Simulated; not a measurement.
Input file:

```
crystal:
  lattice:
    - [0.056676, 2.862138, 2.862138]
    - [2.862138, 0.056676, 2.862138]
    - [2.862138, 2.862138, 0.056676]
  atoms:
    - { symbol: Zn, position: [0.0, 0.0, 0.0] }
    - { symbol: Se, position: [0.75, 0.75, 0.75] }
kpoints:
  mp_grid: { grid: [8, 8, 8] }
scf:
  occupations: { method: fermi_dirac, width: 0.03 }
hamiltonian:
  xc: pbe
  pseudopotentials: { kind: paw }
output:
  forces: true
  stress: true
  eigenvalues: true
  efg: { contact_densities: true }
  write_density: true
  write_potential: true
  elf: true
  volumetric_format: npy
```

Command:

```sh
dft run input.yaml --threads 1 --pin off --max-ram 2048MiB --backend cpu --events-out ev --progress --plain --runs-dir out
```

Below, planes, directions and counts refer to the conventional cell (a = 3.97 Å, b = 3.97 Å, c = 10.01 Å, α = 90.00°, β = 90.00°, γ = 120.00°).

Space group R3m; changed on purpose from its base cell (equal xy, yz and zx shear strains of +2 %, PAW files); computed pressure about 2 GPa in this cell.

Theory: DFT, PBE, PAW with the program's default frozen-core files, scalar-relativistic.

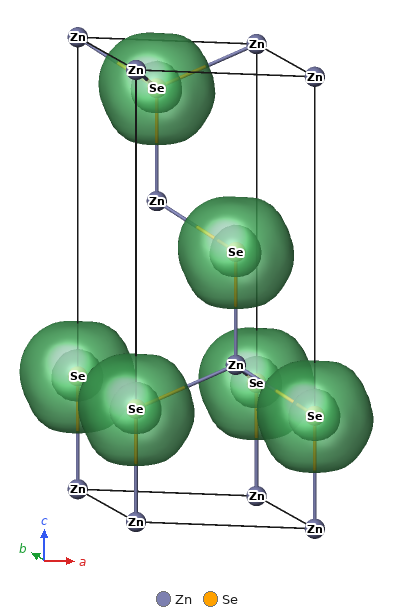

ZnSe. Isosurface of the ELF at 0.65 (green), seen slightly off an axis. Only the valence region is drawn (cores and ρ < 0.01 e/Å³ removed). Sticks mark near contacts.

Core electrons are frozen (PAW), and the valence fields are smoothed inside the atomic spheres.

What do the ELF domains correspond to?

At this value the surface marks out three regions wrapped around Se (the valence shell of each), counted in one cell of 6 atoms. Any copies at cell faces, edges or corners count once. Along the contacts the grid gives the following. Zn–Se (2.44 Å): the ELF is about 0.60 at the midpoint. Zn–Se (2.50 Å): the ELF is about 0.60 at the midpoint.

Does the calculation make it a metal, or give it a gap?

It is gapped, with a Kohn–Sham gap of 1.2 eV at the computed k-points, an upper bound to the gap of this method.

Timing: the run behind this (2 atoms in its input) needed 9.6 s (wall time) on one thread of Intel Xeon Platinum 8259CL (Skylake/Cascade Lake). The host was shared, so the time is rough. The program was a development build.
